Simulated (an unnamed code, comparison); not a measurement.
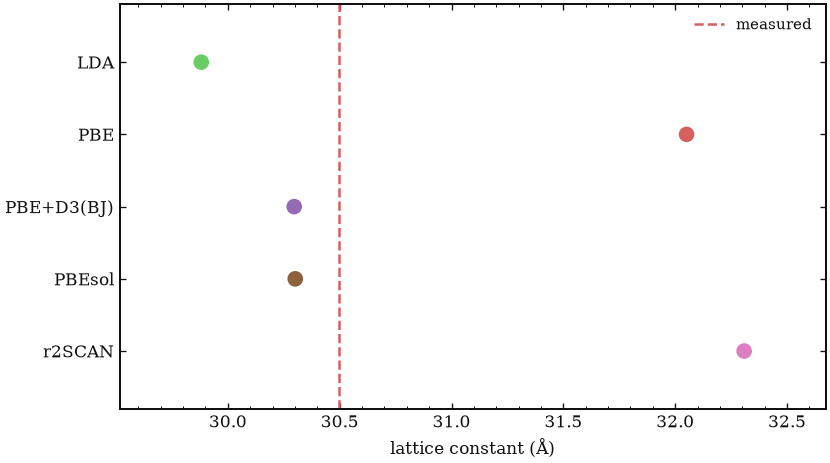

Plotted: lattice constant c (R-3m, standard setting, hexagonal axes) by several levels of theory beside the measured value for Bi₂Te₃ (rhombohedral tetradymite), space group R-3m (No. 166).

Calculation (unnamed code): density functional and related methods for the ideal system with static nuclei, beside a published experiment.

measurement temperature 300 K.

The measurement: powder XRD, Rietveld refinement; crushed melt-grown single crystal.

Settings: LDA: 420 eV, k mesh 9×9×9, own relaxed cell; PBE: 420 eV, k mesh 9×9×9, own relaxed cell; PBE+D3(BJ): 420 eV, k mesh 9×9×9, own relaxed cell; PBEsol: 420 eV, k mesh 9×9×9, own relaxed cell; r2SCAN: 500 eV, k mesh 9×9×9, own relaxed cell.

What is the measured value?

The measured value is 30.4978 ± 0.0013 Å.

Which level comes nearest, and how far is each from the measurement?

About equally near: PBEsol; PBE+D3(BJ). From nearest to farthest: PBEsol 30.30 (−0.6 %); PBE+D3(BJ) 30.30 (−0.7 %); LDA 29.88 (−2.0 %); PBE 32.05 (+5.1 %); r2SCAN 32.31 (+5.9 %) (values in Å).

Do the levels err to one side?

The measurement lies within the span of the levels: LDA falls short and PBE overshoots, the usual pattern of over- and underbinding; PBE lacks the dispersion attraction, which the corrected levels supply.

Caveats: about the measurement and the calculation: same hexagonal-axis lattice constant of the same phase; measured at 300 K, computed for static nuclei; runs made as convergence tests (coarser mesh, lower cutoff, thinner slab) are left out here.

Notes kept with the whole set of runs made for this paper; some concern runs or levels that aren't shown here:
- The PBE run 'phonons' ended as crashed.
- The PBE run 'phonons' ended as timeout.
- The PBE, coarse k mesh run 'phonons' ended as timeout.
- The PBE, cutoff lowered to 240 eV run 'relax cell and atoms' ended as not converged.
- The r2SCAN run 'dielectric' ended as timeout.
- The r2SCAN run 'phonons' ended as refused.
- Cells, moduli and phonons were computed without spin-orbit coupling.
- The levels marked 'coarse k mesh' or 'cutoff lowered' are unconverged on purpose, to show what the saving costs.
- Finished on this crystal but giving none of the quantities compared: PBEsol+SOC, dielectric-dependent PBE0.

Run times: 11 of the runs behind this (unnamed code) took 3.8 s to 6.7 min of wall time each (median 48 s), on 1 to 4 threads of various Arm Neoverse and Intel Xeon processors. Of these: PBEsol single point (5 atoms), 3.8 s on 4 threads; PBE single point (5 atoms), 16 s on one thread; PBE cell relaxation (3 runs, 5 atoms), 47 s to 3 min each on 1 to 2 threads; r2SCAN cell relaxation (5 atoms), 1.8 min on 4 threads; LDA cell relaxation (5 atoms), 2.8 min on 4 threads; PBEsol phonon run, 6.7 min on 4 threads. This isn't a like-for-like benchmark. The hosts were shared, so the times are rough. The unnamed code was a development build.
